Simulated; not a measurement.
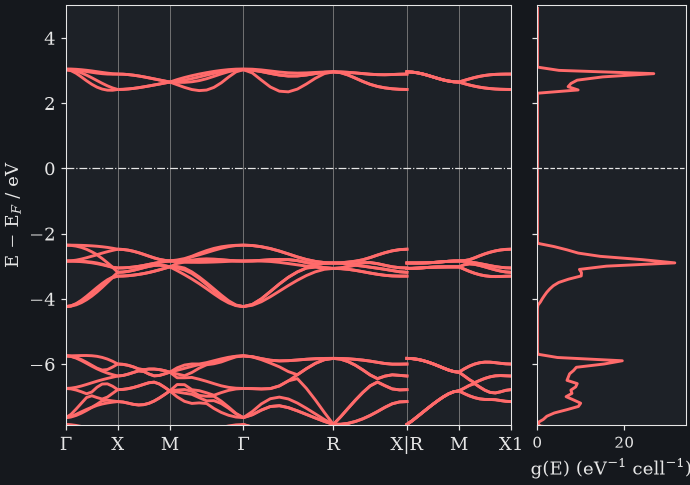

Band structure and density of states. Energies are counted from the Fermi level.

Which system does the plot belong to?
A. Ti3AlC2, space group P6_3/mmc, 12 atoms in the cell; r2SCAN
B. AlCu, space group P1, 16 atoms in the cell; PBE
C. MgO2, space group Pa-3 (No. 205), 12 atoms in the cell; r2SCAN

C. The bands leave a gap. The gap along this path is 4.70 eV and indirect, from the valence-band top at Γ to the conduction-band bottom between Γ and R; the smallest direct gap is 4.82 eV, between Γ and X. Two bands meet at the valence-band top at Γ: it is doubly degenerate (spin aside). The top valence band spans 0.5 eV and the lowest conduction band 0.7 eV. A simple cubic lattice: the path Γ–X–M–Γ–R–X|R–M–X1 runs through the special points of its Brillouin zone.

Level of theory: DFT r2SCAN, scalar-relativistic, plane waves, PAW, no spin polarisation, 6×6×6 k mesh, 500 eV cutoff.

Wall times: r2SCAN single point (2 runs, 12 atoms), 38 s to 1.9 min each on 2 to 4 threads of Intel Xeon at 2.5 GHz (Skylake/Cascade Lake); PBE single point (16 atoms), 2.4 min on 4 threads of Arm Neoverse V1. This isn't a like-for-like benchmark. The hosts were shared with other jobs. The program was a development build.
